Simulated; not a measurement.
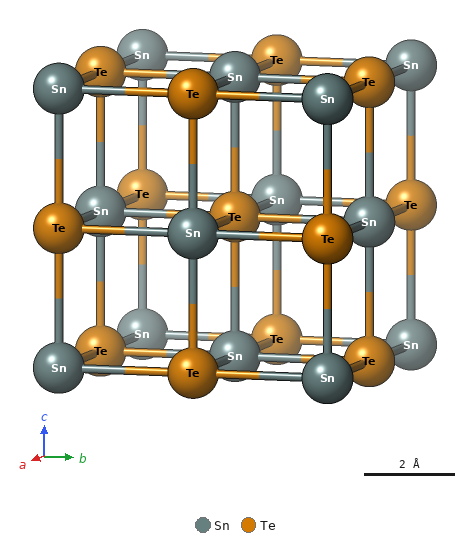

*The starting structure (ball-and-stick view of the cell 4 times as large as that of the calculation, set on its symmetry axes, seen slightly off an axis).*

Near neighbours in the crystal (not all of them lie inside the picture): Sn has 6 Te at 3.15 Å; Te has 6 Sn at 3.15 Å.

Run report: SnTe, geometry relaxation

System: SnTe (Fm-3m, 2 atoms in the cell).
Method: DFT PBE, scalar-relativistic, plane waves, PAW, no spin polarisation.

The structure derives from an entry of the Crystallography Open Database.

**The program's output**
```
Engine: dft, x86_64-unknown-linux-gnu
Pseudopotentials: kind: paw
Pseudopotential: Sn, paw, valence charge 14, recommended cutoff 420 eV (normal), Sn.paw
Pseudopotential: Te, paw, valence charge 16, recommended cutoff 420 eV (normal), Te.paw
Functional definition: PBE
  parameter kappa = 0.804
  parameter beta = 0.06672455060314922
  exchange = pbe_x(kappa = kappa, mu = beta*pi^2/3)
  correlation = pbe_c(beta = beta)
Crystal: 2 atoms, lattice volume = 62.562 Å³
Basis set: ecut = 420 eV, 1243 PW (Γ), exchange–correlation on 60×60×60 points (8 copies of the dense FFT grid, shifted against one another)
Bands: 19, of which v1, the nominal top of the filled ones, is band 15 counted from 1 (14 counted from 0)
Symmetry: 48 space group operations
Space group: Fm-3m (ITA 225), of the structure as read, at distance tolerance 4.0e-5 Å
k-points: 47 of 1000
Non-local potential: Sn, projectors of the file, l = 0: 2, l = 1: 2, l = 2: 2, l = 3: 2
Non-local potential: Te, projectors of the file, l = 0: 2, l = 1: 2, l = 2: 2, l = 3: 2
PAW form: soft (Blöchl's): semilocal exchange-correlation on the pseudo side does not see the compensation charge
PAW one-centre angular grid: Sn, 590 points (default); XC on 64 Gauss nodes
PAW one-centre angular grid: Te, 590 points (default); XC on 64 Gauss nodes
Initial density: superposition of atomic densities (neutral atoms: chi_scale 0, normalization atom), corrected by the library's trained network
Initial wavefunctions: pseudopotential atomic-orbital guess
Functional: x = pbe(κ = 0.804, μ = 0.2195149727645171), c = pbe(β = 0.06672455060314922)
SCF iter   1: F=—  HF=-13004.725538 eV  |F-HF|=—  |Δ(HF+E_count)|=         —  Δρ=6.04e-4  dr2=2.21e-4  ethr=1.77e-3  ⟨swp⟩=6.6  Hψ=4841  notcnv=0
preconditioner: auto → none  [insulator: Δε(μ)=0.094 eV  Ē_g=8.669 eV  σ=0.010 eV  W_gap=1.00  n_scr=14 (ndim 8)  ℏωp=14.8 eV  f_vac=0.009  D(μ)=0.00/eV (n_scr^D=0)  ε∞_Penn≈3.9]
SCF iter   2: F=—  HF=-13004.724030 eV  |F-HF|=—  |Δ(HF+E_count)|=   1.51e-3  Δρ=4.13e-4  dr2=7.90e-5  ethr=7.35e-7  ⟨swp⟩=3.3  Hψ=2470  notcnv=0
SCF iter   3: F=—  HF=-13004.724041 eV  |F-HF|=—  |Δ(HF+E_count)|=   1.18e-5  Δρ=1.62e-4  dr2=1.14e-5  ethr=2.63e-7  ⟨swp⟩=2.1  Hψ=1375  notcnv=0
SCF iter   4: F=—  HF=-13004.724060 eV  |F-HF|=—  |Δ(HF+E_count)|=   1.82e-5  Δρ=4.78e-5  dr2=1.35e-6  ethr=3.79e-8  ⟨swp⟩=2.1  Hψ=1476  notcnv=0
SCF iter   5: F=—  HF=-13004.724060 eV  |F-HF|=—  |Δ(HF+E_count)|=   8.59e-7  Δρ=2.47e-5  dr2=3.47e-7  ethr=4.48e-9  ⟨swp⟩=2.0  Hψ=1128  notcnv=0
SCF iter   6: F=-13004.724060 eV  HF=-13004.724060 eV  |F-HF|=1.37e-8  |Δ(HF+E_count)|=   2.24e-7  Δρ=4.22e-6  dr2=9.56e-9  ethr=3.33e-10  ⟨swp⟩=10.4  Hψ=6941  notcnv=0
SCF 1 converged in 6 iterations: F = -13004.724060 eV  dr2 = 9.56e-9
  greatest PAW one-centre occupation: 0.998 electrons in one spin orbital (limit 2), on the Te atom at site 1 (counted from 0), in its partial waves of l = 2
relax step   1: F+E_penalty+E_count = -13004.72406020 eV  Δ(F+E_penalty+E_count) = +0.000e0 eV  max|allowed force component| = 1.597e-29 eV/Å  Δτ_max = 0.0000 Å  P = +2.283 GPa  Ω = 62.562 Å³  (6 SCF iters, dr2 threshold 1.00e-7 eV, accepted)
Crystal: 2 atoms, lattice volume = 66.820 Å³
Basis set: ecut = 420 eV, 1291 PW (Γ), exchange–correlation on 60×60×60 points (8 copies of the dense FFT grid, shifted against one another)
Initial density: handed on by an earlier stage of this run
Initial wavefunctions: those handed on with the density
iter 1 solved again at ethr=1.76e-5 eV; its pass at ethr=3.10e-3 eV (dr2=5.27e-3 eV) is discarded
SCF iter   1: F=—  HF=-13004.745099 eV  |F-HF|=—  |Δ(HF+E_count)|=         —  Δρ=1.81e-3  dr2=5.10e-3  ethr=1.76e-5  ⟨swp⟩=2.2  Hψ=6111  notcnv=0
preconditioner: auto → none  [insulator: Δε(μ)=0.104 eV  Ē_g=8.375 eV  σ=0.010 eV  W_gap=1.00  n_scr=14 (ndim 8)  ℏωp=14.4 eV  f_vac=0.019  D(μ)=0.00/eV (n_scr^D=0)  ε∞_Penn≈3.9]
SCF iter   2: F=—  HF=-13004.744033 eV  |F-HF|=—  |Δ(HF+E_count)|=   1.07e-3  Δρ=6.47e-4  dr2=5.80e-4  ethr=1.70e-5  ⟨swp⟩=3.0  Hψ=1465  notcnv=0
SCF iter   3: F=—  HF=-13004.743956 eV  |F-HF|=—  |Δ(HF+E_count)|=   7.66e-5  Δρ=3.28e-4  dr2=8.95e-5  ethr=1.93e-6  ⟨swp⟩=2.0  Hψ=1266  notcnv=0
SCF iter   4: F=—  HF=-13004.743988 eV  |F-HF|=—  |Δ(HF+E_count)|=   3.20e-5  Δρ=9.39e-5  dr2=5.54e-6  ethr=2.98e-7  ⟨swp⟩=2.0  Hψ=1333  notcnv=0
SCF iter   5: F=—  HF=-13004.743988 eV  |F-HF|=—  |Δ(HF+E_count)|=   3.36e-7  Δρ=2.76e-5  dr2=3.28e-7  ethr=1.85e-8  ⟨swp⟩=2.0  Hψ=1355  notcnv=0
SCF iter   6: F=-13004.743988 eV  HF=-13004.743988 eV  |F-HF|=8.66e-8  |Δ(HF+E_count)|=   8.99e-8  Δρ=9.98e-6  dr2=6.44e-8  ethr=6.67e-10  ⟨swp⟩=10.7  Hψ=6849  notcnv=0
SCF 2 converged in 6 iterations: F = -13004.743988 eV  dr2 = 6.44e-8
relax step   2: F+E_penalty+E_count = -13004.74398803 eV  Δ(F+E_penalty+E_count) = -1.993e-2 eV  max|allowed force component| = 7.921e-30 eV/Å  Δτ_max = 0.0000 Å  P = -0.561 GPa  Ω = 66.820 Å³  energy of the carried Pulay correction = -7.488e-4 eV  (6 SCF iters, dr2 threshold 2.00e-7 eV, accepted)
Crystal: 2 atoms, lattice volume = 65.935 Å³
iter 1 solved again at ethr=7.70e-7 eV; its pass at ethr=3.10e-3 eV (dr2=2.31e-4 eV) is discarded
SCF iter   1: F=—  HF=-13004.745855 eV  |F-HF|=—  |Δ(HF+E_count)|=         —  Δρ=3.45e-4  dr2=1.87e-4  ethr=7.70e-7  ⟨swp⟩=3.0  Hψ=5759  notcnv=0
preconditioner: auto → none  [insulator: Δε(μ)=0.054 eV  Ē_g=8.418 eV  σ=0.010 eV  W_gap=1.00  n_scr=14 (ndim 8)  ℏωp=14.5 eV  f_vac=0.012  D(μ)=0.00/eV (n_scr^D=0)  ε∞_Penn≈4.0]
SCF iter   2: F=—  HF=-13004.745813 eV  |F-HF|=—  |Δ(HF+E_count)|=   4.27e-5  Δρ=1.27e-4  dr2=2.23e-5  ethr=6.24e-7  ⟨swp⟩=2.0  Hψ=1284  notcnv=0
SCF iter   3: F=—  HF=-13004.745809 eV  |F-HF|=—  |Δ(HF+E_count)|=   3.31e-6  Δρ=6.17e-5  dr2=3.38e-6  ethr=7.44e-8  ⟨swp⟩=2.0  Hψ=1074  notcnv=0
SCF iter   4: F=-13004.745810 eV  HF=-13004.745810 eV  |F-HF|=3.86e-8  |Δ(HF+E_count)|=   1.10e-6  Δρ=1.53e-5  dr2=1.64e-7  ethr=6.67e-10  ⟨swp⟩=7.3  Hψ=5974  notcnv=0
SCF 3 converged in 4 iterations: F = -13004.745810 eV  dr2 = 1.64e-7
relax step   3: F+E_penalty+E_count = -13004.74581041 eV  Δ(F+E_penalty+E_count) = -1.822e-3 eV  max|allowed force component| = 1.267e-29 eV/Å  Δτ_max = 0.0000 Å  P = -0.038 GPa  Ω = 65.935 Å³  energy of the carried Pulay correction = -5.973e-4 eV  (4 SCF iters, dr2 threshold 2.00e-7 eV, accepted)
Basis set: ecut = 420 eV, 1243 PW (Γ), exchange–correlation on 64×64×64 points (8 copies of the dense FFT grid, shifted against one another)
Initial wavefunctions: pseudopotential atomic-orbital guess (no wavefunctions were taken with the density)
iter 1 solved again at ethr=1.76e-7 eV; its pass at ethr=3.10e-3 eV (dr2=5.27e-5 eV) is discarded
SCF iter   1: F=—  HF=-13004.745757 eV  |F-HF|=—  |Δ(HF+E_count)|=         —  Δρ=2.42e-4  dr2=1.19e-6  ethr=1.76e-7  ⟨swp⟩=3.2  Hψ=7296  notcnv=0
preconditioner: auto → none  [insulator: Δε(μ)=0.056 eV  Ē_g=8.421 eV  σ=0.010 eV  W_gap=1.00  n_scr=14 (ndim 8)  ℏωp=14.5 eV  f_vac=0.013  D(μ)=0.00/eV (n_scr^D=0)  ε∞_Penn≈3.9]
SCF iter   2: F=—  HF=-13004.746231 eV  |F-HF|=—  |Δ(HF+E_count)|=   4.74e-4  Δρ=1.21e-4  dr2=2.54e-7  ethr=3.97e-9  ⟨swp⟩=2.5  Hψ=1489  notcnv=0
SCF iter   3: F=—  HF=-13004.746385 eV  |F-HF|=—  |Δ(HF+E_count)|=   1.55e-4  Δρ=1.41e-5  dr2=1.62e-8  ethr=8.46e-10  ⟨swp⟩=2.0  Hψ=1128  notcnv=0
SCF iter   4: F=—  HF=-13004.746387 eV  |F-HF|=—  |Δ(HF+E_count)|=   1.96e-6  Δρ=2.92e-6  dr2=3.14e-9  ethr=5.39e-11  ⟨swp⟩=2.0  Hψ=1596  notcnv=0
SCF iter   5: F=—  HF=-13004.746387 eV  |F-HF|=—  |Δ(HF+E_count)|=   7.01e-8  Δρ=4.50e-7  dr2=7.37e-11  ethr=1.05e-11  ⟨swp⟩=2.1  Hψ=1159  notcnv=0
SCF iter   6: F=-13004.746387 eV  HF=-13004.746387 eV  |F-HF|=1.82e-12  |Δ(HF+E_count)|=   1.05e-9  Δρ=4.00e-8  dr2=1.08e-12  ethr=1.00e-12  ⟨swp⟩=6.9  Hψ=4115  notcnv=0
SCF 4 converged in 6 iterations: F = -13004.746387 eV  dr2 = 1.08e-12
relax step   4: F+E_penalty+E_count = -13004.74638731 eV  Δ(F+E_penalty+E_count) = -5.769e-4 eV  max|allowed force component| = 1.019e-29 eV/Å  Δτ_max = 0.0000 Å  P = -0.042 GPa  Ω = 65.935 Å³  stress off target by 4.16e-2 GPa  SCF on the basis re-selected at this cell (its energy is not comparable with the rows above)  (6 SCF iters)
```

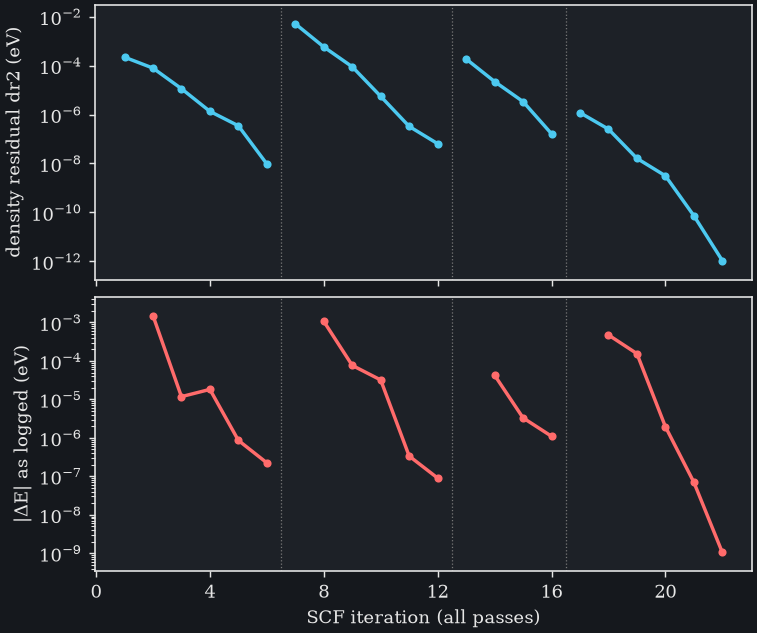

*Convergence of the self-consistent field: density residual dr2 and size of the energy change against the SCF iteration. The dotted lines part the SCF passes of the relaxation: geometry steps, rejected trials and re-solves on a re-selected basis.*

The passes take 6, 6, 4 and 6 iterations.

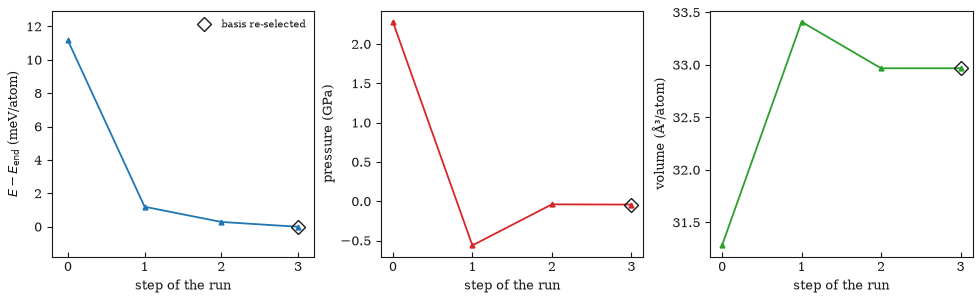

*Progress of the relaxation, step by step (the first geometry is step 0 here and step 1 in the log).*

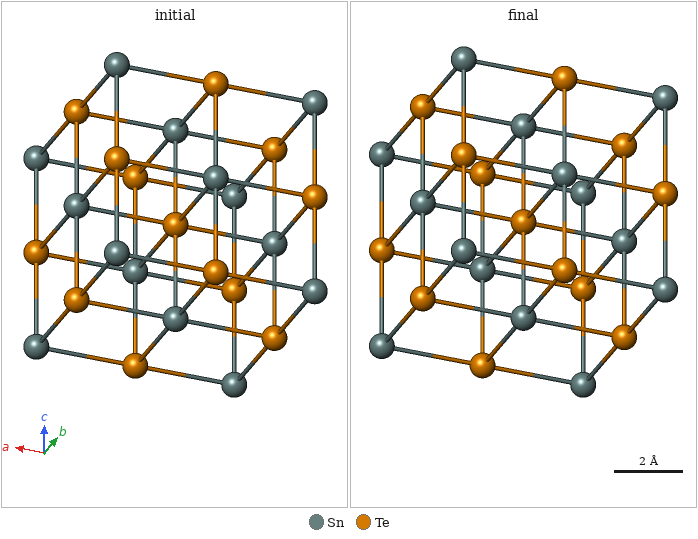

*Before (left) and after (right) the relaxation, at one scale (ball-and-stick view of the cell 4 times as large as that of the calculation, set on its symmetry axes, seen at an oblique angle).*

No atom moves by more than 0.005 Å relative to the cell. The drawn cell changes as follows: a = b = c 6.302 → 6.413 Å (+1.8 %); the volume changes by +5.4 %. Distances before and after: Sn1–Te2 3.151 → 3.206 Å. The space group stays Fm-3m (No. 225). After 2 geometry steps the energy has fallen by 10.9 meV per atom. All forces vanish by symmetry, so only the cell relaxes. Pressure: 2.28 GPa at the start and −0.04 GPa at the end. A last SCF at the same geometry on a re-selected plane-wave basis shifts the energy by −0.3 meV per atom. (Atoms are counted from 1 in the order of the input.)

```
basis re-selected at this cell: Δ(F+E_penalty+E_count) = -5.769e-4 eV, ΔP = -0.003 GPa vs the last step (what re-selecting the basis moved, of the pressure what is left beyond the Pulay correction that the steps carried, after the strain that the cell walked since its last selection, with what the two solves' SCF thresholds leave and, on support functions, any second-order correction that the steps lacked; it is no measure of the basis error at this ecutwfc). The dense FFT grid was sized anew with the basis: this SCF ran on 32×32×32 points, the steps before it on 30×30×30, so part of this shift can come from that change (see relax.cell in the input reference). This SCF's stress stands 4.16e-2 GPa from its target on what of the cell is left free (relax.cell.stress_tol is 5.00e-2 GPa) and its largest allowed force component is 1.02e-29 eV/Å (relax.f_tol is 5.00e-3 eV/Å): within both
SCF converged after 6 iterations
Free energy (F): -13004.746387 eV
Harris-Foulkes:  -13004.746387 eV  (|F-HF|=1.82e-12)
Internal energy: -13004.746387 eV  (E = F + TS)
E sigma→0 (E₀):  -13004.746387 eV
Entropy (-TS):   -0.000000 eV (-0.000 meV/atom)
Fermi energy:    8.927875 eV
--- Per-component energies (eV) ---
  E_band       = -373.342256
  E_kinetic    = 364.881642
  E_local      = -2233.431429  (includes V_loc(G=0)·N_el)
  E_nonlocal   = -343.138556
  E_hartree    = 1384.248251
  E_xc         = -507.203865
  E_vxc        = -200.212863  (∫ρ·V_xc dr)
  E_paw        = -8795.373089  (= ΣΔE_a)
  E_vpaw       = -729.937397  (= ΣTr[D̂ρ^β])
  E_aug_tail   = -0.000185  (compensation charges beyond the density's cutoff)
  E_ewald      = -2874.729155
  E_smearing   = -0.000000  (= −TS)
  E_closure    = -0.000000  (closes the sum)
  Σ components = -13004.746387   (vs F -13004.746387, Δ=0.00e0)
--- Forces (eV/Å), atoms counted from 1 ---
  atom   1  Sn    -0.00000000     0.00000000     0.00000000
  atom   2  Te     0.00000000    -0.00000000    -0.00000000
  max |Σ_I F_I| component: 1.75e-29 eV/Å
--- Stress (GPa, compression-positive) ---
       -0.041643       0.000000      -0.000000
       -0.000000      -0.041643       0.000000
       -0.000000      -0.000000      -0.041643
  P = ⅓ Tr σ = -0.0416 GPa (-0.416 kbar)
--- Band table (eV; the first three rows and the last of 47) ---
  k-point 0: bands = ["-28.0116", "-28.0116", "-28.0087", "-28.0087", "-28.0087", "-12.9816", "-12.9816", "-12.9796", "-12.9796", "-12.9796", "-3.5178", "4.0302", "6.9064", "6.9064", "6.9064", "12.1470", "12.1470", "12.1470", "13.7755"]
  k-point 1: bands = ["-28.0116", "-28.0116", "-28.0087", "-28.0086", "-28.0086", "-12.9820", "-12.9820", "-12.9795", "-12.9791", "-12.9791", "-3.4400", "3.6363", "6.9208", "6.9208", "7.1801", "11.7188", "11.7188", "11.7253", "13.7131"]
  k-point 2: bands = ["-28.0116", "-28.0116", "-28.0086", "-28.0085", "-28.0085", "-12.9831", "-12.9831", "-12.9791", "-12.9778", "-12.9778", "-3.2159", "2.7903", "6.9701", "6.9701", "7.6839", "10.9012", "10.9012", "10.9112", "13.8556"]
  k-point 46: bands = ["-28.0118", "-28.0113", "-28.0085", "-28.0081", "-28.0077", "-12.9914", "-12.9815", "-12.9787", "-12.9752", "-12.9711", "-2.0423", "1.7627", "4.1657", "4.6709", "7.6230", "10.2980", "12.8939", "13.9968", "14.2810"]
--- Relaxed structure (3 steps of the walk, 3 accepted, 1 SCFs on fresh bases) ---
  F+E_penalty+E_count = -13004.74638731 eV   max|allowed force component| = 1.019e-29 eV/Å   (the final SCF, on the basis selected at the relaxed cell)
  cell:  # Å, volume = 65.9354 Å³
    - [-1.0190744065791179e-34, 3.2064870541551134, 3.2064870541551134]
    - [3.2064870541551134, -6.623983642764267e-34, 3.2064870541551134]
    - [3.2064870541551134, 3.2064870541551134, -3.5667604230269127e-34]
  atoms:
    - { symbol: Sn, position: [-7.00380763265195e-36, 7.322162525051813e-36, 1.1779131018571641e-35] }
    - { symbol: Te, position: [0.5, 0.5, 0.5] }
```

**Trajectory as extended XYZ (Å, eV, eV/Å), 4 frames, from step=1 to step=4**
```
2
Lattice="0.0000 3.1509 3.1509 3.1509 0.0000 3.1509 3.1509 3.1509 0.0000" Properties=species:S:1:pos:R:3:forces:R:3 step=1 energy=-13004.72406 pressure_GPa=2.28
Sn    0.0000    0.0000    0.0000    0.0000   0.0000   0.0000
Te    3.1509    3.1509    3.1509    0.0000   0.0000   0.0000
2
Lattice="0.0000 3.2208 3.2208 3.2208 0.0000 3.2208 3.2208 3.2208 0.0000" Properties=species:S:1:pos:R:3:forces:R:3 step=2 energy=-13004.74399 pressure_GPa=-0.56
Sn    0.0000    0.0000    0.0000    0.0000   0.0000   0.0000
Te    3.2208    3.2208    3.2208    0.0000   0.0000   0.0000
2
Lattice="0.0000 3.2065 3.2065 3.2065 0.0000 3.2065 3.2065 3.2065 0.0000" Properties=species:S:1:pos:R:3:forces:R:3 step=3 energy=-13004.74581 pressure_GPa=-0.04
Sn    0.0000    0.0000    0.0000    0.0000   0.0000   0.0000
Te    3.2065    3.2065    3.2065    0.0000   0.0000   0.0000
2
Lattice="0.0000 3.2065 3.2065 3.2065 0.0000 3.2065 3.2065 3.2065 0.0000" Properties=species:S:1:pos:R:3:forces:R:3 step=4 energy=-13004.74639 pressure_GPa=-0.04
Sn    0.0000    0.0000    0.0000    0.0000   0.0000   0.0000
Te    3.2065    3.2065    3.2065    0.0000   0.0000   0.0000
```

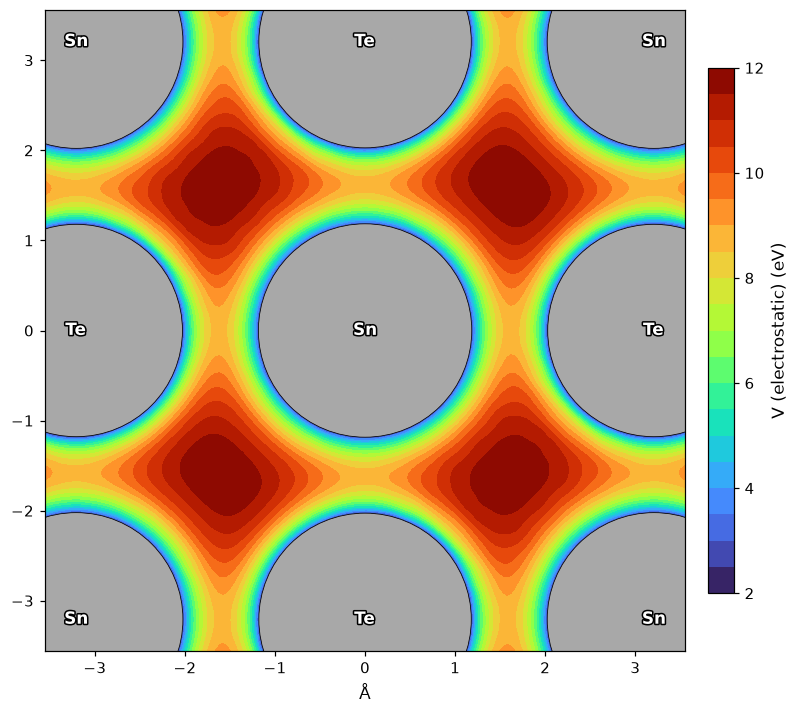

*Electrostatic potential (local pseudopotential plus Hartree) felt by an electron on the (100) plane of the conventional cell. Grey discs, where drawn, cover atomic cores.*

The section cuts through Sn and Te sites. Outside the cores the potential energy rises away from the atoms and is highest about 2.1 Å from the nearest atoms; outside the discs it spans about 9 eV, and its zero is arbitrary. Core electrons are frozen (PAW), so the fields are smoothed inside the atomic spheres.

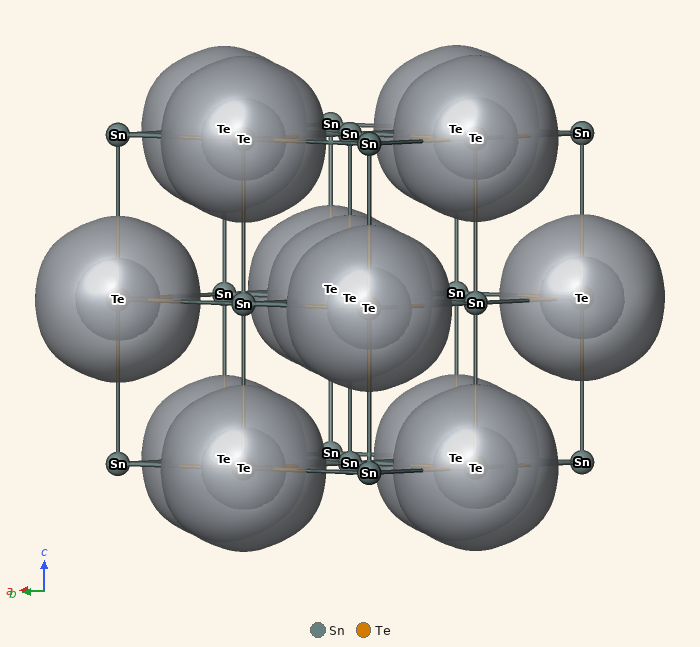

*Isosurface of the electron localisation function at 0.45 (grey), seen at an oblique angle. Core shells and regions of very low density are left out. Sticks mark near contacts. The outline is the cell set on symmetry axes.*

Profiles from the grid: Sn–Te (3.21 Å): the ELF peaks at about 0.65 in the valence shell of Te, 1.3 Å from its nucleus, and drops to about 0.35 between the two atoms.

The run was set up as follows.

**The input**
```yaml
crystal:
  lattice:
    - [0.0, 3.15085, 3.15085]
    - [3.15085, 0.0, 3.15085]
    - [3.15085, 3.15085, 0.0]
  atoms:
    - { symbol: Sn, position: [0.0, 0.0, 0.0] }
    - { symbol: Te, position: [0.5, 0.5, 0.5] }
basis:
  ecutwfc: 420
kpoints:
  mp_grid: { grid: [10, 10, 10] }
hamiltonian:
  xc: pbe
scf:
  occupations: { method: gaussian, width: 0.01 }
output:
  forces: true
  stress: true
  eigenvalues: true
  write_density: true
  write_potential: true
  elf: true
  volumetric_format: npy
relax:
  adjacent_minimum: "off"
  f_tol: 0.005
  max_steps: 80
  cell: { stress_tol: 0.05 }
```

Command:
```bash
dft run input.yaml --threads 1 --pin off --max-ram 3072MiB --backend cpu --events-out ev --progress --plain --runs-dir out
```

**Key numbers**

- outcome: converged
- space group (tolerance 0.01 Å): Fm-3m (225)
- electrons treated: 30
- free energy: −13004.7464 eV
- Fermi energy: 8.928 eV
- gap on the k-point mesh: 0.06 eV
- pressure: −0.04 GPa
- final volume: 65.94 Å³
- largest force (length of the vector) at the end: under 0.001 eV/Å
- final cell: a = 4.535 Å, b = 4.535 Å, c = 4.535 Å, α = 60.00°, β = 60.00°, γ = 60.00°
- hardware: 1 thread of Intel Xeon @ 2.90GHz (Ice Lake), 192 GiB of memory available, shared host
- wall time: 13 s
- peak memory: 0.44 GiB
